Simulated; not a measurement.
NiCl₂. Coordinates: the end point of a relaxation with the program, DFT PBEsol, scalar-relativistic, plane waves, PAW.

```
Ni Cl
1.0
     5.92111    0.00000    0.00000
     0.00000    3.41762    0.00000
    -1.97628    0.00000    6.09845
Ni Cl
2 4
Direct
  0.00000 0.00000 0.00000
  0.50000 0.50000 0.00000
  0.26302 0.00000 0.78914
  0.73698 0.00000 0.21086
  0.76302 0.50000 0.78914
  0.23698 0.50000 0.21086
```

Bonds are taken as Cl–Ni below 2.7 Å; no other contact counts. Atoms with one bond or none are removed and atoms with two bonds are replaced by edges, until no such atom is left.

Derive the underlying net.

The result is a binodal (3,6)-connected, two-periodic (layers) net: Cl is a 3-connected node; Ni is a 6-connected node, in the ratio 2:1. It is the kgd net, known from the layers of CdI2 (1T type). The layers lie parallel to (001).

```csv
node,links,point symbol,coordination sequence
Cl,3,4³,3 12 9 24 15
Ni,6,4⁶·6⁶·8³,6 6 18 12 30
```

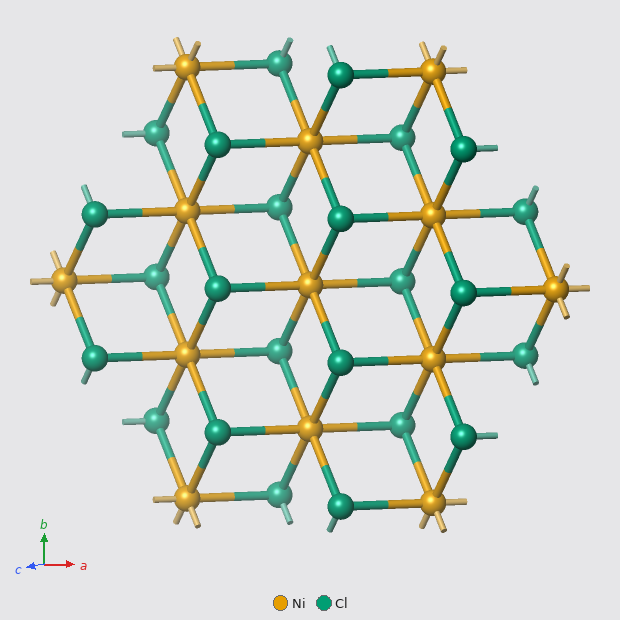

Nodes are coloured by element. One layer is drawn. Short stubs are edges that leave the cut-out.

Cost: the PBEsol cell relaxation behind this (3 atoms in its input) took 2 min of wall time on 4 threads (processor not recorded). The program was a development build.
